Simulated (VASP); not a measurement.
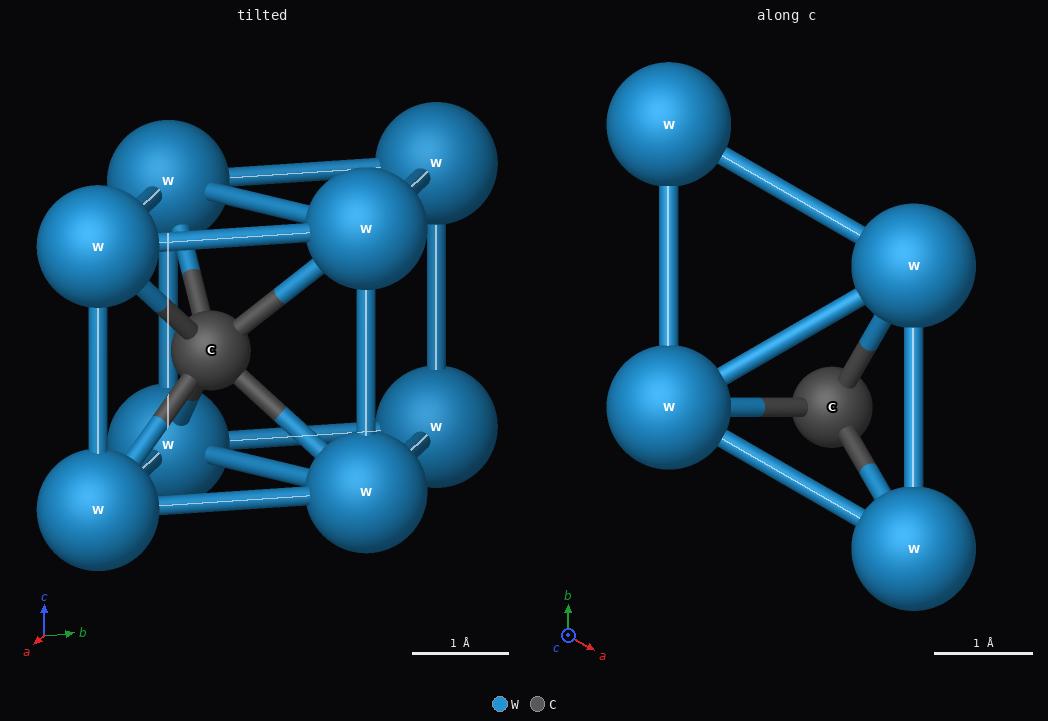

WC, tungsten carbide (WC) type, space group P-6m2 (No. 187), a = 2.907 Å, b = 2.907 Å, c = 2.837 Å, α = 90.00°, β = 90.00°, γ = 120.00°. Drawn in the ball-and-stick manner and seen slightly off an axis and along the c axis. The box is the conventional unit cell; atoms on or close to its faces, edges and corners are drawn wherever they repeat. This one geometry was run with nine functionals. The cell is a structure as deposited in the Crystallography Open Database.

Alike in all runs: VASP 6.6.1; VASP's PAW PBE potentials, release 64 (W_sv, C); cutoff 520 eV; k mesh 10 × 10 × 9 on the run's cell of 2 atoms; occupations fermi-dirac, width 0.05 eV; no spin polarisation; no spin-orbit coupling. All runs are metallic. One further level without a band path is left out.

```tsv
level	pressure (GPa)
r2SCAN	?
rSCAN	2.0
TPSS	6.1
SCAN	-1.8
LAK	10.4
MS2	-0.1
revTPSS	1.2
PW91	8.9
AM05	-4.8
```

Q: What does r2SCAN give?

A: Pressure 3.3 GPa. That is between rSCAN and TPSS in pressure.

Q: Order the levels by the equilibrium volume that these pressures point to, smallest first.

A: AM05 (-4.8 GPa), SCAN (-1.8 GPa), MS2 (-0.1 GPa), revTPSS (1.2 GPa), rSCAN (2.0 GPa), r2SCAN (3.3 GPa), TPSS (6.1 GPa), PW91 (8.9 GPa), LAK (10.4 GPa). A higher pressure at one volume points to a larger equilibrium volume, as long as the bulk moduli are alike; rows a few tenths of a GPa apart can't be told apart.

Caveat: rows whose functional differs from that of their potentials carry a shift in pressure and volume, which can reorder them; spin-orbit coupling is left out, which matters for W, if less for volumes and forces than for levels.

Time and hardware: 9 timed runs behind this (inputs of 2 atoms) took 10 s to 6.8 min of wall time each (median 81 s), on one MPI rank of various AMD EPYC and Intel Xeon processors. For example: AM05 band structure, 10 s; revTPSS band structure, 77 s; LAK band structure, 81 s; TPSS band structure, 84 s; rSCAN band structure, 5.2 min; SCAN band structure, 6.8 min. Launch command: `mpirun -np 1 vasp_std > vasp.out`. Each time covers all that its run computed. The hosts were shared, so the times are rough.
